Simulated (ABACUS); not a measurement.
**Single-point calculation at one volume of an equation of state of ZrS₂ (part 2 of 2)**

The same run, continued: ZrS₂ (P-3m1, 3 atoms in the cell); Kohn-Sham DFT of a periodic cell, PBE, PseudoDojo NC SR 0.4.1 PBE standard, no spin polarisation (ABACUS 3.10.1); cutoff 1360.57 eV, 8×8×5 k-mesh, fermi-dirac of 0.05 eV. The structure derives from a Materials Project entry. It belongs to a series of runs on one base structure; here: volume scaled by 0.96.

Geometry of the input (Å; fractional positions):
```
3.6415  0.0000  0.0000
-1.8207  3.1536  0.0000
0.0000  0.0000  5.9594
Zr 0.0000  0.0000  0.0000
S  0.3333  0.6667  0.2379
S  0.6667  0.3333  0.7621
```

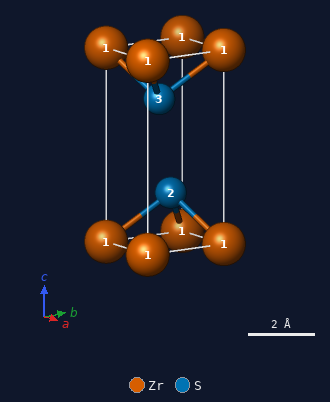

The structure as given in the input (ball-and-stick view of the cell of the calculation, seen slightly off an axis; atoms are numbered from 1 in the order of the input).

The program's output, continued
```
 Density error is 0.00692535312114
----------------------------------------------------------
     Energy           Rydberg                 eV
----------------------------------------------------------
 E_KohnSham     -145.7129004468      -1982.5257181834
 E_Harris       -145.3846003425      -1978.0589661102
 E_Fermi        0.5507694422         7.4936026978
----------------------------------------------------------

 LCAO ALGORITHM --------------- ION=   1  ELEC=   5--------------------------------

 Density error is 0.000664554525693
----------------------------------------------------------
     Energy           Rydberg                 eV
----------------------------------------------------------
 E_KohnSham     -145.7131537800      -1982.5291649587
 E_Harris       -145.6827769828      -1982.1158674298
 E_Fermi        0.5520376889         7.5108580799
----------------------------------------------------------

 LCAO ALGORITHM --------------- ION=   1  ELEC=   6--------------------------------

 Density error is 0.000164808593366
----------------------------------------------------------
     Energy           Rydberg                 eV
----------------------------------------------------------
 E_KohnSham     -145.7131574412      -1982.5292147715
 E_Harris       -145.7147806365      -1982.5512994762
 E_Fermi        0.5521426339         7.5122859298
----------------------------------------------------------

 LCAO ALGORITHM --------------- ION=   1  ELEC=   7--------------------------------

 Density error is 4.17775631296e-05
----------------------------------------------------------
     Energy           Rydberg                 eV
----------------------------------------------------------
 E_KohnSham     -145.7131574509      -1982.5292149027
 E_Harris       -145.7146557254      -1982.5495999731
 E_Fermi        0.5522077265         7.5131715606
----------------------------------------------------------

 LCAO ALGORITHM --------------- ION=   1  ELEC=   8--------------------------------

 Density error is 3.74196133745e-06
----------------------------------------------------------
     Energy           Rydberg                 eV
----------------------------------------------------------
 E_KohnSham     -145.7131574609      -1982.5292150396
 E_Harris       -145.7130770612      -1982.5281211455
 E_Fermi        0.5522103624         7.5132074235
----------------------------------------------------------

 LCAO ALGORITHM --------------- ION=   1  ELEC=   9--------------------------------

 Density error is 4.73252901545e-07
----------------------------------------------------------
     Energy           Rydberg                 eV
----------------------------------------------------------
 E_KohnSham     -145.7131574609      -1982.5292150400
 E_Harris       -145.7131736076      -1982.5294347261
 E_Fermi        0.5522115646         7.5132237802
----------------------------------------------------------

 LCAO ALGORITHM --------------- ION=   1  ELEC=  10--------------------------------

 Density error is 5.46996855588e-08
----------------------------------------------------------
     Energy           Rydberg                 eV
----------------------------------------------------------
 E_KohnSham     -145.7131574609      -1982.5292150399
 E_KS(sigma->0) -145.7131573868      -1982.5292140314
 E_Harris       -145.7131585020      -1982.5292292045
 E_band         -12.2476350649       -166.6376239071
 E_one_elec     -53.3988247501       -726.5282831052
 E_Hartree      34.9834753332        475.9746003733
 E_xc           -32.8036008733       -446.3158867944
 E_Ewald        -94.4942070224       -1285.6596434968
 E_entropy(-TS) -0.0000001482        -0.0000020168
 E_descf        0.0000000000         0.0000000000
 E_exx          0.0000000000         0.0000000000
 E_Fermi        0.5522115233         7.5132232188
----------------------------------------------------------

 charge density convergence is achieved
 final etot is -1982.529215 eV
 EFERMI = 7.5132232188 eV

 STATE ENERGY(eV) AND OCCUPATIONS    NSPIN == 1
 1/40 kpoint (Cartesian) = 0.0000 0.0000 0.0000 (1932 pws)
       1       -41.9038     0.00625000
       2       -19.9940     0.00625000
       3       -19.8283     0.00625000
       4       -19.8283     0.00625000
       5       -5.75892     0.00625000
       6       -4.24000     0.00625000
       7        2.60790     0.00625000
       8        4.07840     0.00625000
       9        4.07840     0.00625000
      10        6.91662     0.00624996
      11        6.91662     0.00624996
      12        6.94951     0.00624992
      13        8.59222    2.65363e-12
      14        8.59222    2.65363e-12
      15        9.47749    5.42547e-20
      16        12.2008    1.20267e-43

 2/40 kpoint (Cartesian) = -0.034327 0.019818 0.0000 (1933 pws)
       1       -41.9007      0.0375000
       2       -19.9855      0.0375000
       3       -19.8725      0.0375000
       4       -19.8377      0.0375000
       5       -5.59053      0.0375000
       6       -4.29125      0.0375000
       7        2.82578      0.0375000
       8        3.92720      0.0375000
       9        4.18172      0.0375000
      10        5.95770      0.0375000
      11        6.49812      0.0375000
      12        7.00229      0.0374986
      13        8.69820    1.91198e-12
      14        9.09742    6.51459e-16
      15        9.65480    9.38721e-21
      16        11.7874    2.81001e-39

 3/40 kpoint (Cartesian) = -0.068653 0.039637 0.0000 (1951 pws)
       1       -41.8931      0.0375000
       2       -19.9796      0.0375000
       3       -19.9609      0.0375000
       4       -19.8605      0.0375000
       5       -5.16924      0.0375000
       6       -4.39453      0.0375000
       7        3.33594      0.0375000
       8        3.81549      0.0375000
       9        4.38193      0.0375000
      10        4.47472      0.0375000
      11        5.97594      0.0375000
      12        6.62484      0.0375000
      13        8.50484    9.14040e-11
      14        9.78614    6.78809e-22
      15        10.1220    8.21180e-25
      16        12.0503    1.46372e-41

 4/40 kpoint (Cartesian) = -0.10298 0.059455 0.0000 (1951 pws)
       1       -41.8854      0.0375000
       2       -20.0801      0.0375000
       3       -19.9397      0.0375000
       4       -19.8832      0.0375000
       5       -4.80607      0.0375000
       6       -4.38090      0.0375000
       7        2.98222      0.0375000
       8        3.99828      0.0375000
       9        4.33315      0.0375000
      10        4.45042      0.0375000
      11        5.75765      0.0375000
      12        5.79570      0.0375000
      13        8.28151    7.95788e-09
      14        10.2028    1.63213e-25
      15        10.5728    9.98172e-29
      16        12.7170    2.37072e-47

 5/40 kpoint (Cartesian) = 0.13731 0.23782 0.0000 (1898 pws)
       1       -41.8823      0.0187500
       2       -20.1216      0.0187500
       3       -19.9301      0.0187500
       4       -19.8925      0.0187500
       5       -4.75829      0.0187500
       6       -4.24903      0.0187500
       7        2.54194      0.0187500
       8        4.35293      0.0187500
       9        4.42866      0.0187500
      10        4.51730      0.0187500
      11        5.26612      0.0187500
      12        5.79976      0.0187500
      13        8.18883    2.53940e-08
      14        10.3726    2.73414e-27
      15        10.6714    6.94401e-30
      16        12.9538    1.03883e-49

 6/40 kpoint (Cartesian) = -0.034327 0.059455 0.0000 (1935 pws)
       1       -41.8953      0.0375000
       2       -19.9701      0.0375000
       3       -19.9419      0.0375000
       4       -19.8587      0.0375000
       5       -5.29232      0.0375000
       6       -4.37060      0.0375000
       7        3.22639      0.0375000
       8        3.79316      0.0375000
       9        4.25373      0.0375000
      10        5.07194      0.0375000
      11        5.79476      0.0375000
      12        6.84077      0.0374999
      13        8.96000    1.01732e-14
      14        9.25835    2.60661e-17
      15        10.1025    1.21258e-24
      16        11.7907    2.63158e-39

[... levels at 34 further k points ...]

 correction force for each atom along direction 1 is 6.30977e-15
 correction force for each atom along direction 2 is 4.00143e-15
 correction force for each atom along direction 3 is -1.78434e-14
------------------------------------------------------------------------------------------
 TOTAL-FORCE (eV/Angstrom)
------------------------------------------------------------------------------------------
                       Zr1         0.0000000000         0.0000000000         0.0000000000
                        S1         0.0000000000         0.0000000000         0.6739438889
                        S2         0.0000000000         0.0000000000        -0.6739438889
------------------------------------------------------------------------------------------

----------------------------------------------------------------
 TOTAL-STRESS (KBAR)
----------------------------------------------------------------
        49.6516621545         0.0000000008         0.0000000000
         0.0000000008        49.6516621533         0.0000000000
        -0.0000000000        -0.0000000000        54.3495923762
----------------------------------------------------------------
 TOTAL-PRESSURE: 51.217639 KBAR

 --------------------------------------------
 !FINAL_ETOT_IS -1982.5292150398570357 eV
 --------------------------------------------
```

Standard output
```
ABACUS v3.10.1

               Atomic-orbital Based Ab-initio Computation at UStc

%%%%%%%%%%%%%%%%%%%%%%%%%%%%%%%%%%%%%%%%%%%%%%%%%%%%%%%%%%%%%%%%%%%%%%%%%%%%%%%%%%%%%%%%%%%%%%%%%%%%%%%%%
 Warning: the number of valence electrons in pseudopotential > 4 for Zr: [Kr] 4d2 5s2
 Pseudopotentials with additional electrons can yield (more) accurate outcomes, but may be less efficient.
 If you're confident that your chosen pseudopotential is appropriate, you can safely ignore this warning.
%%%%%%%%%%%%%%%%%%%%%%%%%%%%%%%%%%%%%%%%%%%%%%%%%%%%%%%%%%%%%%%%%%%%%%%%%%%%%%%%%%%%%%%%%%%%%%%%%%%%%%%%%

 UNIFORM GRID DIM        : 45 * 45 * 72
 UNIFORM GRID DIM(BIG)   : 9 * 9 * 24
 ---------------------------------------------------------
 Self-consistent calculations for electrons
 ---------------------------------------------------------
 SPIN    KPOINTS         PROCESSORS  THREADS     NBASE
 1       40              4           4           52
 ---------------------------------------------------------
 Use Systematically Improvable Atomic bases
 ---------------------------------------------------------
 ELEMENT ORBITALS        NBASE       NATOM       XC
 Zr      3s2p2d1f-8au    26          1
 S       2s2p1d-7au      13          2
 ---------------------------------------------------------
 Initial plane wave basis and FFT box
 ---------------------------------------------------------
 -------------------------------------------
 SELF-CONSISTENT :
 -------------------------------------------
 START CHARGE      : atomic
 ITER       ETOT/eV          EDIFF/eV         DRHO
 GE1     -1.98172276e+03   0.00000000e+00   9.4523e-02
 GE2     -1.98217462e+03  -4.51857708e-01   4.6448e-02
 GE3     -1.98247636e+03  -3.01747234e-01   2.1786e-02
 GE4     -1.98252572e+03  -4.93555761e-02   6.9254e-03
 GE5     -1.98252916e+03  -3.44677531e-03   6.6455e-04
 GE6     -1.98252921e+03  -4.98127685e-05   1.6481e-04
 GE7     -1.98252921e+03  -1.31247735e-07   4.1778e-05
 GE8     -1.98252922e+03  -1.36850204e-07   3.7420e-06
 GE9     -1.98252922e+03  -3.99071505e-10   4.7325e-07
 GE10    -1.98252922e+03   1.21036222e-10   5.4700e-08
----------------------------------------------------------------
 TOTAL-STRESS (KBAR)
----------------------------------------------------------------
        49.6516621545         0.0000000008         0.0000000000
         0.0000000008        49.6516621533         0.0000000000
        -0.0000000000        -0.0000000000        54.3495923762
----------------------------------------------------------------
 TOTAL-PRESSURE: 51.217639 KBAR
```

File mulliken.txt
```
 0
CALCULATE THE MULLIkEN ANALYSIS FOR EACH ATOM
 Total charge:	24
Decomposed Mulliken populations
0                             Zeta of Zr              Spin 1
s                                      0              1.9931
s                                      1              0.5902
s                                      2             -0.0221
SUM OVER M+Zeta                                       2.5612

pz                                     0              1.9917
px                                     0              1.9889
py                                     0              1.9873
SUM OVER M                                            5.9679
pz                                     1              0.1860
px                                     1              0.1911
py                                     1              0.1397
SUM OVER M                                            0.5168
SUM OVER M+Zeta                                       6.4846

dz^2                                   0              0.3191
dxz                                    0              0.4760
dyz                                    0              0.5190
dx^2-y^2                               0              0.3410
dxy                                    0              0.4789
SUM OVER M                                            2.1340
dz^2                                   1             -0.0302
dxz                                    1             -0.0222
dyz                                    1             -0.0190
dx^2-y^2                               1             -0.0537
dxy                                    1             -0.0618
SUM OVER M                                           -0.1869
SUM OVER M+Zeta                                       1.9471

fz^3                                   0              0.0300
fxz^2                                  0              0.0444
fyz^2                                  0              0.0355
fzx^2-zy^2                             0              0.0497
fxyz                                   0              0.0645
fx^3-3*xy^2                            0              0.0370
f3yx^2-y^3                             0              0.0461
SUM OVER M                                            0.3072
SUM OVER M+Zeta                                       0.3072

SUM OVER M+Zeta+L                                    11.3001

Total Charge on atom:                 Zr             11.3001


1                              Zeta of S              Spin 1
s                                      0              1.9044
s                                      1              0.0070
SUM OVER M+Zeta                                       1.9114

pz                                     0              1.5039
px                                     0              1.4364
py                                     0              1.4156
SUM OVER M                                            4.3558
pz                                     1             -0.0035
px                                     1             -0.0161
py                                     1             -0.0026
SUM OVER M                                           -0.0222
SUM OVER M+Zeta                                       4.3337

dz^2                                   0              0.0240
dxz                                    0              0.0229
dyz                                    0              0.0216
dx^2-y^2                               0              0.0154
dxy                                    0              0.0211
SUM OVER M                                            0.1049
SUM OVER M+Zeta                                       0.1049

SUM OVER M+Zeta+L                                     6.3499

Total Charge on atom:                  S              6.3499


2                              Zeta of S              Spin 1
s                                      0              1.9044
s                                      1              0.0070
SUM OVER M+Zeta                                       1.9114

pz                                     0              1.5039
px                                     0              1.4364
py                                     0              1.4156
SUM OVER M                                            4.3558
pz                                     1             -0.0035
px                                     1             -0.0161
py                                     1             -0.0026
SUM OVER M                                           -0.0222
SUM OVER M+Zeta                                       4.3337

dz^2                                   0              0.0240
dxz                                    0              0.0229
dyz                                    0              0.0216
dx^2-y^2                               0              0.0154
dxy                                    0              0.0211
SUM OVER M                                            0.1049
SUM OVER M+Zeta                                       0.1049

SUM OVER M+Zeta+L                                     6.3499

Total Charge on atom:                  S              6.3499
```

Results in brief

```json
{"quantity": "outcome", "value": "converged"}
{"quantity": "space group (tolerance 0.01 Å)", "value": "P-3m1 (164)"}
{"quantity": "electrons treated", "value": "24"}
{"quantity": "free energy", "value": "−1982.5292 eV"}
{"quantity": "Fermi energy", "value": "7.513 eV"}
{"quantity": "gap on the k-point mesh", "value": "1.03 eV"}
{"quantity": "pressure", "value": "5.12 GPa"}
{"quantity": "largest force (length of the vector)", "value": "0.674 eV/Å"}
{"quantity": "hardware", "value": "4 threads of Intel Xeon @ 2.60GHz (Ice Lake), 24 GiB of memory available, shared host"}
```

Notes

Points of doubt noted for this run: home made orbitals. The cell is under a pressure of 5.1 GPa at this level, so it is not at its volume of zero pressure.
